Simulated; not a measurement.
# Zr₁₆HO₃₁ (charge −1): single-point calculation (part 1 of 3)

System: Zr₁₆HO₃₁ (defect cell, 48 atoms in the cell, total charge −1).
Method: DFT PBE, scalar-relativistic, plane waves, PAW, spin-polarised.

The structure derives from an entry of the Crystallography Open Database. Figures and captions count atoms from 1; the log counts them from 0 in places.

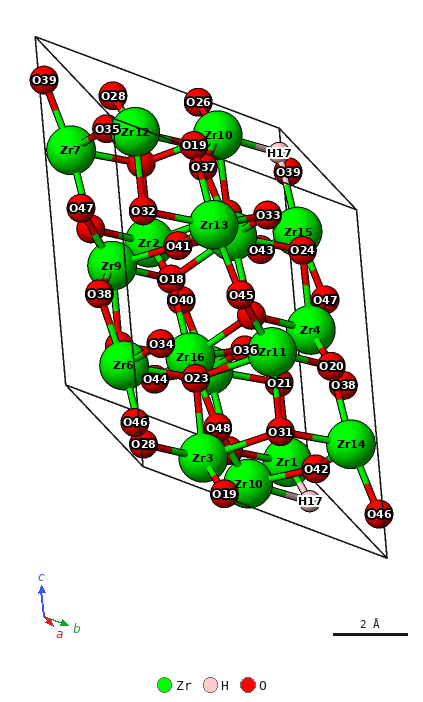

Figure 1. The structure (ball-and-stick view of the cell of the calculation, seen slightly off an axis; atoms are numbered from 1 in the order of the input).

Results in brief

| quantity | value |
| --- | --- |
| outcome | converged |
| electrons treated | 380 |
| free energy | −84615.5080 eV |
| Fermi energy | 14.184 eV |
| gap on the k-point mesh | none (metallic) |
| net moment of the cell | 0.46 μB |
| integrated absolute moment | 0.51 μB |
| largest force (length of the vector) | 0.628 eV/Å |
| hardware | 4 threads of Intel Xeon @ 2.50GHz (Skylake/Cascade Lake), 32 GiB of memory available, shared host |
| wall time | 4.6 min (CPU time 18 min) |
| peak memory | 3.8 GiB |

The input
```yaml
crystal:
  lattice:
    - [4.300938, -5.2023, 5.255159]
    - [-4.300938, -5.2023, -5.255159]
    - [5.996462, 5.2023, -5.255159]
  atoms:
    - { symbol: Zr, position: [0.1188845479, 0.8757086627, 0.0366620388], spin: 0.09 }
    - { symbol: Zr, position: [0.1157456464, 0.3730341385, 0.5337015587] }
    - { symbol: Zr, position: [0.617863826, 0.3719501733, 0.0335260768] }
    - { symbol: Zr, position: [0.6189155444, 0.8748676276, 0.5330628713] }
    - { symbol: Zr, position: [0.5918882795, 0.5850887266, 0.7197929225] }
    - { symbol: Zr, position: [0.5882199039, 0.0797007162, 0.2146057518], spin: 0.1 }
    - { symbol: Zr, position: [0.0901570372, 0.0831100182, 0.7165516919] }
    - { symbol: Zr, position: [0.0913238017, 0.5836278862, 0.2168983264] }
    - { symbol: Zr, position: [0.3833101866, 0.1269553742, 0.4656065736] }
    - { symbol: Zr, position: [0.3828548647, 0.6227576343, 0.9702171359], spin: 0.2 }
    - { symbol: Zr, position: [0.8815245993, 0.6245859023, 0.4652450251] }
    - { symbol: Zr, position: [0.8841051673, 0.1256323041, 0.9666425321] }
    - { symbol: Zr, position: [0.9086278569, 0.4161957608, 0.7818111616] }
    - { symbol: Zr, position: [0.9093785904, 0.9162919756, 0.2835240731] }
    - { symbol: Zr, position: [0.4104009838, 0.9172301809, 0.7776622767], spin: 0.2 }
    - { symbol: Zr, position: [0.4110736914, 0.4165825381, 0.2851928293] }
    - { symbol: H, position: [0.3454161871, 0.8881263928, 0.9806121677], spin: 0.2 }
    - { symbol: O, position: [0.3453418371, 0.383753531, 0.4857526617] }
    - { symbol: O, position: [0.8461284321, 0.3804464851, 0.9856747567] }
    - { symbol: O, position: [0.845331215, 0.8809337797, 0.4830725517] }
    - { symbol: O, position: [0.1490224559, 0.8610218925, 0.2682087066] }
    - { symbol: O, position: [0.1460544264, 0.3591320527, 0.7647363681] }
    - { symbol: O, position: [0.6473690252, 0.3610168767, 0.2652414463] }
    - { symbol: O, position: [0.6476002011, 0.8602499696, 0.763916061] }
    - { symbol: O, position: [0.1553273829, 0.1176249132, 0.5153421587] }
    - { symbol: O, position: [0.1533844579, 0.620909248, 0.0108796416] }
    - { symbol: O, position: [0.6552660109, 0.6178833993, 0.5157987815] }
    - { symbol: O, position: [0.6513974742, 0.1138821592, 0.0125990168] }
    - { symbol: O, position: [0.3519470778, 0.137303477, 0.2307024921] }
    - { symbol: O, position: [0.3529097072, 0.6455363654, 0.7432889183] }
    - { symbol: O, position: [0.8519112239, 0.6391043828, 0.233375735] }
    - { symbol: O, position: [0.8537657124, 0.1391095371, 0.7361861802] }
    - { symbol: O, position: [0.8668240447, 0.6604650685, 0.8643504697] }
    - { symbol: O, position: [0.8681555707, 0.1602566686, 0.364047117] }
    - { symbol: O, position: [0.367136415, 0.1594171193, 0.8635244623] }
    - { symbol: O, position: [0.3689118611, 0.6620572639, 0.3613680222] }
    - { symbol: O, position: [0.5473628893, 0.5016180709, 0.8865691656] }
    - { symbol: O, position: [0.5551852488, 0.0114661777, 0.3946328259] }
    - { symbol: O, position: [0.0513661956, 0.0061975219, 0.8888160548] }
    - { symbol: O, position: [0.0502791742, 0.5062051032, 0.3876114577] }
    - { symbol: O, position: [0.6314782737, 0.3399019821, 0.637467447] }
    - { symbol: O, position: [0.62930226, 0.8411107392, 0.1278831465] }
    - { symbol: O, position: [0.1315539526, 0.8368912892, 0.6394711664] }
    - { symbol: O, position: [0.1335317646, 0.3394204337, 0.1369056938] }
    - { symbol: O, position: [0.9491950453, 0.4926235944, 0.6102153811] }
    - { symbol: O, position: [0.9543137234, 0.9955920936, 0.1145164326] }
    - { symbol: O, position: [0.4517031807, 0.9962592259, 0.6120675967] }
    - { symbol: O, position: [0.4522945269, 0.4936625154, 0.1131514565] }
magnetization:
  spin_polarized: true
total_charge: -1
basis:
  ecutwfc: 420
  fft_grid_basis: typed
kpoints:
  mp_grid: { grid: [2, 2, 2] }
hamiltonian:
  xc: pbe
  pseudopotentials: { kind: paw }
scf:
  occupations: { method: gaussian, width: 0.05 }
output:
  forces: true
  stress: false
  eigenvalues: true
  bader: true
  write_density: true
  volumetric_format: npy
  populations: true
```

Run as:
```bash
dft run input.yaml --threads 4 --pin off --max-ram 10240MiB --backend cpu --events-out ev --progress --plain --runs-dir out
```

Log
```
Engine: dft, x86_64-unknown-linux-gnu
Pseudopotentials: kind: paw
Pseudopotential: Zr, paw, valence charge 12, recommended cutoff 420 eV (normal), Zr.paw
Pseudopotential: H, paw, valence charge 1, recommended cutoff 420 eV (normal), H.paw
Pseudopotential: O, paw, valence charge 6, recommended cutoff 420 eV (normal), O.paw
Functional definition: PBE
  parameter kappa = 0.804
  parameter beta = 0.06672455060314922
  exchange = pbe_x(kappa = kappa, mu = beta*pi^2/3)
  correlation = pbe_c(beta = beta)
Crystal: 48 atoms, lattice volume = 563.039 Å³
Basis set: ecut = 420 eV, 11017 PW (Γ), exchange–correlation on 120×120×128 points (8 copies of the dense FFT grid, shifted against one another)
Bands: 239, of which v1, the nominal top of the filled ones, is band 190 counted from 1 (189 counted from 0)
Symmetry: 1 space group operations
Space group: P1 (ITA 1), of the structure as read, at distance tolerance 8.3e-5 Å
Magnetic group: BNS 1.1 (UNI 1), of the structure as read, at distance tolerance 8.3e-5 Å
k-points: 8
Non-local potential: Zr, projectors of the file, l = 0: 3, l = 1: 2, l = 2: 2, l = 3: 2
Non-local potential: H, projectors of the file, l = 0: 2, l = 1: 1
Non-local potential: O, projectors of the file, l = 0: 2, l = 1: 2, l = 2: 1
PAW form: soft (Blöchl's): semilocal exchange-correlation on the pseudo side does not see the compensation charge
PAW one-centre angular grid: Zr, 590 points (default); XC on 64 Gauss nodes
PAW one-centre angular grid: H, 110 points (default); XC on 64 Gauss nodes
PAW one-centre angular grid: O, 110 points (default); XC on 64 Gauss nodes
Initial density: superposition of atomic densities (chi_scale 0.1, normalization cell, long waves kept (reshape's long-wave potential 0.19 eV rms))
Starting moments: Σ|m| = 0.79 μB on 5 of 48 sites
Initial wavefunctions: pseudopotential atomic-orbital guess
Functional: x = pbe(κ = 0.804, μ = 0.2195149727645171), c = pbe(β = 0.06672455060314922)
SCF iter   1: F=—  HF=-84618.930984 eV  |F-HF|=—  |Δ(HF+E_count)|=         —  Δρ=2.81e-2 (↑2.66e-2 ↓2.81e-2)  dr2=2.19e1  dr2_m=2.73e-2  M=0.000 μB ∫|m|=0.122 μB  β_m=0.30  ethr=3.10e-3  ⟨swp⟩=4.8  Hψ=14113  notcnv=0  defer=283
Mixer restart at iter 1: flushing history
preconditioner: auto → Resta (q_TF=auto, 2.555 Å⁻¹)  ε∞=5.8  [insulator: Δε(μ)=0.429 eV  Ē_g=11.314 eV  σ=0.050 eV  W_gap=1.00  n_scr=160 (ndim 8)  ℏωp=24.8 eV  f_vac=0.000  D(μ)=0.00/eV (n_scr^D=0)  ε∞_Penn≈5.8]
spin=Collinear: Resta preconditioning applied to the charge; magnetization (m = ρ↑ − ρ↓) channel mixes plain (no charge-response kernel on spin).
SCF iter   2: F=—  HF=-84617.020541 eV  |F-HF|=—  |Δ(HF+E_count)|=    1.91e0  Δρ=2.06e-2 (↑1.96e-2 ↓2.06e-2)  dr2=1.14e1  dr2_m=1.49e-2  M=0.000 μB ∫|m|=0.098 μB  β_m=0.63  ethr=3.10e-3  ⟨swp⟩=2.0  Hψ=4499  notcnv=0  defer=624
SCF iter   3: F=—  HF=-84615.461444 eV  |F-HF|=—  |Δ(HF+E_count)|=    1.56e0  Δρ=6.49e-3 (↑6.49e-3 ↓6.43e-3)  dr2=1.24e0  dr2_m=2.54e-4  M=0.021 μB ∫|m|=0.037 μB  β_m=0.60  ethr=3.01e-3  ⟨swp⟩=2.1  Hψ=5420  notcnv=0  defer=683
SCF iter   4: F=—  HF=-84615.438450 eV  |F-HF|=—  |Δ(HF+E_count)|=   2.30e-2  Δρ=2.66e-3 (↑2.65e-3 ↓2.66e-3)  dr2=2.82e-1  dr2_m=3.74e-5  M=0.014 μB ∫|m|=0.020 μB  β_m=0.80  ethr=3.28e-4  ⟨swp⟩=2.5  Hψ=5784  notcnv=0  defer=658
SCF iter   5: F=—  HF=-84615.500612 eV  |F-HF|=—  |Δ(HF+E_count)|=   6.22e-2  Δρ=2.03e-3 (↑2.03e-3 ↓2.01e-3)  dr2=2.42e-1  dr2_m=1.98e-6  M=0.013 μB ∫|m|=0.016 μB  β_m=0.68  ethr=7.41e-5  ⟨swp⟩=2.2  Hψ=6761  notcnv=0  defer=658
SCF iter   6: F=—  HF=-84615.499557 eV  |F-HF|=—  |Δ(HF+E_count)|=   1.06e-3  Δρ=8.20e-4 (↑8.20e-4 ↓7.85e-4)  dr2=4.84e-2  dr2_m=2.93e-6  M=0.017 μB ∫|m|=0.020 μB  β_m=0.84  ethr=6.36e-5  ⟨swp⟩=1.5  Hψ=4276  notcnv=0  defer=658
SCF iter   7: F=—  HF=-84615.503293 eV  |F-HF|=—  |Δ(HF+E_count)|=   3.74e-3  Δρ=5.64e-4 (↑5.54e-4 ↓5.64e-4)  dr2=6.67e-3  dr2_m=8.86e-6  M=0.031 μB ∫|m|=0.033 μB  β_m=0.71  ethr=1.27e-5  ⟨swp⟩=2.2  Hψ=6225  notcnv=0  defer=668
SCF iter   8: F=—  HF=-84615.503052 eV  |F-HF|=—  |Δ(HF+E_count)|=   2.41e-4  Δρ=1.16e-4 (↑9.59e-5 ↓1.16e-4)  dr2=2.55e-4  dr2_m=1.38e-5  M=0.041 μB ∫|m|=0.044 μB  β_m=0.86  ethr=1.75e-6  ⟨swp⟩=2.0  Hψ=5613  notcnv=0  defer=668
SCF iter   9: F=—  HF=-84615.503400 eV  |F-HF|=—  |Δ(HF+E_count)|=   3.48e-4  Δρ=9.60e-5 (↑8.74e-5 ↓9.60e-5)  dr2=2.31e-5  dr2_m=3.83e-5  M=0.070 μB ∫|m|=0.075 μB  β_m=0.93  ethr=6.71e-8  ⟨swp⟩=2.1  Hψ=6265  notcnv=0  defer=668
SCF iter  10: F=—  HF=-84615.503604 eV  |F-HF|=—  |Δ(HF+E_count)|=   2.03e-4  Δρ=1.31e-4 (↑1.31e-4 ↓1.31e-4)  dr2=1.77e-5  dr2_m=8.33e-5  M=0.106 μB ∫|m|=0.113 μB  β_m=0.93  ethr=6.09e-9  ⟨swp⟩=3.0  Hψ=6684  notcnv=0  defer=668
SCF iter  11: F=—  HF=-84615.503959 eV  |F-HF|=—  |Δ(HF+E_count)|=   3.55e-4  Δρ=1.91e-4 (↑1.66e-4 ↓1.91e-4)  dr2=1.91e-5  dr2_m=1.63e-4  M=0.154 μB ∫|m|=0.165 μB  β_m=0.96  ethr=4.67e-9  ⟨swp⟩=3.7  Hψ=7143  notcnv=0  defer=668
SCF iter  12: F=-84615.504641 eV  HF=-84615.504529 eV  |F-HF|=1.11e-4  |Δ(HF+E_count)|=   5.70e-4  Δρ=2.51e-4 (↑2.51e-4 ↓2.39e-4)  dr2=2.29e-4  dr2_m=2.42e-4  M=0.203 μB ∫|m|=0.218 μB  β_m=0.96  ethr=4.67e-9  ⟨swp⟩=3.9  Hψ=8082  notcnv=0  defer=668
SCF iter  13: F=-84615.505714 eV  HF=-84615.505315 eV  |F-HF|=3.99e-4  |Δ(HF+E_count)|=   7.85e-4  Δρ=2.46e-4 (↑2.34e-4 ↓2.46e-4)  dr2=1.13e-5  dr2_m=2.95e-4  M=0.263 μB ∫|m|=0.284 μB  β_m=0.98  ethr=4.67e-9  ⟨swp⟩=4.0  Hψ=8740  notcnv=0  defer=668
SCF iter  14: F=-84615.506935 eV  HF=-84615.506695 eV  |F-HF|=2.41e-4  |Δ(HF+E_count)|=   1.38e-3  Δρ=2.53e-4 (↑1.64e-4 ↓2.53e-4)  dr2=1.81e-4  dr2_m=2.14e-4  M=0.346 μB ∫|m|=0.375 μB  β_m=0.88  ethr=2.97e-9  ⟨swp⟩=4.2  Hψ=9671  notcnv=0  defer=668
SCF iter  15: F=-84615.504316 eV  HF=-84615.504120 eV  |F-HF|=1.96e-4  |Δ(HF+E_count)|=   2.57e-3  Δρ=2.10e-4 (↑2.10e-4 ↓1.78e-4)  dr2=3.75e-5  dr2_m=1.93e-4  M=0.169 μB ∫|m|=0.181 μB  β_m=0.99  ethr=2.97e-9  ⟨swp⟩=5.1  Hψ=10281  notcnv=0  defer=668  recentre
SCF iter  16: F=-84615.507234 eV  HF=-84615.507024 eV  |F-HF|=2.09e-4  |Δ(HF+E_count)|=   2.90e-3  Δρ=1.95e-4 (↑1.79e-4 ↓1.95e-4)  dr2=5.72e-5  dr2_m=1.68e-4  M=0.362 μB ∫|m|=0.394 μB  β_m=1.00  ethr=2.97e-9  ⟨swp⟩=5.1  Hψ=10770  notcnv=0  defer=667
SCF iter  17: F=-84615.507357 eV  HF=-84615.507312 eV  |F-HF|=4.54e-5  |Δ(HF+E_count)|=   2.88e-4  Δρ=1.96e-4 (↑1.96e-4 ↓1.32e-4)  dr2=1.32e-4  dr2_m=1.30e-4  M=0.374 μB ∫|m|=0.409 μB  β_m=0.11  ethr=2.97e-9  ⟨swp⟩=3.7  Hψ=8415  notcnv=0  defer=662
SCF iter  18: F=-84615.507595 eV  HF=-84615.507549 eV  |F-HF|=4.62e-5  |Δ(HF+E_count)|=   2.37e-4  Δρ=1.65e-4 (↑1.65e-4 ↓1.15e-4)  dr2=7.16e-5  dr2_m=9.77e-5  M=0.393 μB ∫|m|=0.430 μB  β_m=0.78  ethr=2.97e-9  ⟨swp⟩=3.8  Hψ=7594  notcnv=0  defer=662
SCF iter  19: F=-84615.507668 eV  HF=-84615.507954 eV  |F-HF|=2.86e-4  |Δ(HF+E_count)|=   4.05e-4  Δρ=1.43e-4 (↑1.43e-4 ↓5.42e-5)  dr2=4.55e-4  dr2_m=1.78e-5  M=0.488 μB ∫|m|=0.536 μB  β_m=0.56  ethr=2.97e-9  ⟨swp⟩=5.2  Hψ=9757  notcnv=0  defer=664  recentre
SCF iter  20: F=-84615.507726 eV  HF=-84615.507949 eV  |F-HF|=2.23e-4  |Δ(HF+E_count)|=   5.39e-6  Δρ=1.33e-4 (↑1.33e-4 ↓4.67e-5)  dr2=3.61e-4  dr2_m=1.71e-5  M=0.487 μB ∫|m|=0.535 μB  β_m=0.42  ethr=2.97e-9  ⟨swp⟩=1.9  Hψ=3927  notcnv=0  defer=664
SCF iter  21: F=-84615.507890 eV  HF=-84615.507983 eV  |F-HF|=9.22e-5  |Δ(HF+E_count)|=   3.40e-5  Δρ=7.51e-5 (↑7.51e-5 ↓3.71e-5)  dr2=1.48e-4  dr2_m=3.73e-6  M=0.472 μB ∫|m|=0.518 μB  β_m=0.38  ethr=2.97e-9  ⟨swp⟩=3.2  Hψ=6861  notcnv=0  defer=663
SCF iter  22: F=-84615.507965 eV  HF=-84615.507968 eV  |F-HF|=2.44e-6  |Δ(HF+E_count)|=   1.50e-5  Δρ=3.21e-5 (↑2.83e-5 ↓3.21e-5)  dr2=1.65e-5  dr2_m=3.09e-6  M=0.468 μB ∫|m|=0.516 μB  β_m=0.65  ethr=2.97e-9  ⟨swp⟩=2.9  Hψ=6848  notcnv=0  defer=662
SCF iter  23: F=-84615.507981 eV  HF=-84615.507981 eV  |F-HF|=2.20e-7  |Δ(HF+E_count)|=   1.34e-5  Δρ=9.49e-6 (↑9.49e-6 ↓7.30e-6)  dr2=8.62e-7  dr2_m=2.95e-7  M=0.458 μB ∫|m|=0.503 μB  β_m=0.76  ethr=2.97e-9  ⟨swp⟩=3.4  Hψ=6708  notcnv=0  defer=662
SCF iter  24: F=-84615.507982 eV  HF=-84615.507982 eV  |F-HF|=6.32e-8  |Δ(HF+E_count)|=   9.21e-7  Δρ=3.93e-6 (↑3.93e-6 ↓2.46e-6)  dr2=8.74e-8  dr2_m=3.88e-8  M=0.461 μB ∫|m|=0.507 μB  β_m=0.88  ethr=2.27e-10  ⟨swp⟩=3.1  Hψ=6691  notcnv=0  defer=662
SCF iter  25: F=-84615.507982 eV  HF=-84615.507982 eV  |F-HF|=1.68e-8  |Δ(HF+E_count)|=   1.76e-7  Δρ=1.45e-6 (↑1.45e-6 ↓1.41e-6)  dr2=3.05e-8  dr2_m=2.90e-9  M=0.460 μB ∫|m|=0.506 μB  β_m=0.82  ethr=2.30e-11  ⟨swp⟩=2.9  Hψ=6732  notcnv=0  defer=662
SCF iter  26: F=-84615.507982 eV  HF=-84615.507982 eV  |F-HF|=4.03e-9  |Δ(HF+E_count)|=   4.42e-9  Δρ=7.70e-7 (↑7.24e-7 ↓7.70e-7)  dr2=7.78e-9  dr2_m=7.67e-10  M=0.460 μB ∫|m|=0.506 μB  β_m=0.74  ethr=8.02e-12  ⟨swp⟩=9.9  Hψ=17376  notcnv=0
SCF iter  27: F=-84615.507982 eV  HF=-84615.507982 eV  |F-HF|=6.11e-10  |Δ(HF+E_count)|=   2.76e-9  Δρ=3.03e-7 (↑2.90e-7 ↓3.03e-7)  dr2=1.39e-9  dr2_m=1.48e-10  M=0.460 μB ∫|m|=0.506 μB  ethr=2.05e-12  ⟨swp⟩=2.8  Hψ=6850  notcnv=0
SCF 1 converged in 27 iterations: F = -84615.507982 eV  dr2 = 1.39e-9
  greatest PAW one-centre occupation: 0.995 electrons in one spin orbital (limit 2), on the Zr atom at site 5 (counted from 0), in its partial waves of l = 0
```
